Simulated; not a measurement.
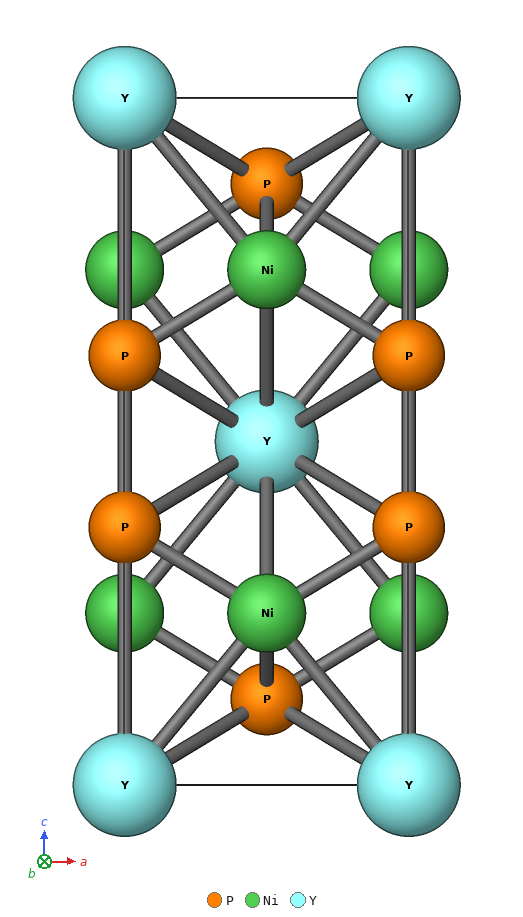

Crystal structure, ball-and-stick style, seen along the b axis. The conventional unit cell is drawn as a box.

Unit-cell dimensions: a = 3.90 Å, b = 3.90 Å, c = 9.43 Å, α = 90.00°, β = 90.00°, γ = 90.00°.

Sticks mark Ni–P up to 2.87 Å, Ni–Y up to 3.45 Å, P–P up to 2.48 Å, P–Y up to 3.78 Å (cut-off distances).

The composition is YNi$_{2}$P$_{2}$.

Which Bravais lattice does it have?

Answer. Body-centred tetragonal.

What surrounds each Y atom?

Answer. Each Y has ten P and eight Ni (about 3.0 to 3.5 Å to P, 3.1 Å to Ni).

What extended units do the bonds make?

Answer. The bonds build a three-dimensional framework.

The geometry is that of a structure as deposited in the Crystallography Open Database, scaled to 103.0 % of the listed volume, without relaxation. The program was used for an electronic-structure calculation on it.

Timing: the run behind this (5 atoms in its input) took 49 s on one thread (processor not recorded). The program was a development build.
